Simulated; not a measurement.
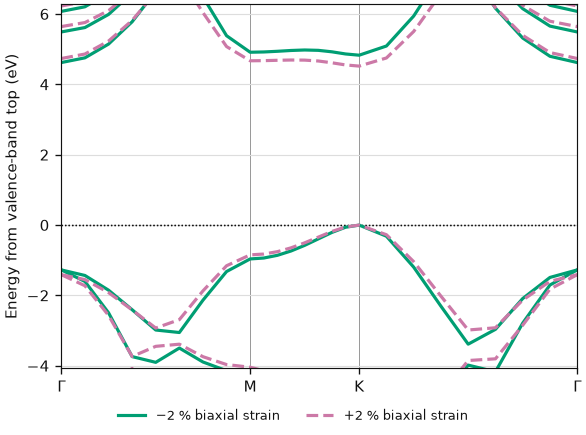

Band structures of BN (slab), 2 atoms in the cell, in two conditions, on a common k axis. Each is counted from its own valence-band top. Level of theory: DFT PBE+D3(BJ), scalar-relativistic, plane waves, PAW, no spin polarisation.

### What does the change do to the gap?

With −2 % biaxial strain the gap along the path is 4.62 eV, indirect; with +2 % biaxial strain the gap along the path is 4.52 eV, direct. The change is −0.10 eV from the first to the second.

The top valence band spans 3.4 eV in the first set and 3.0 eV in the second.

Run times: of two timed runs behind this (PBE+D3(BJ) relaxation; inputs of 2 atoms), the shorter needed 11 s of wall time and the longer 12 s, on one thread (processor not recorded). The program was a development build.
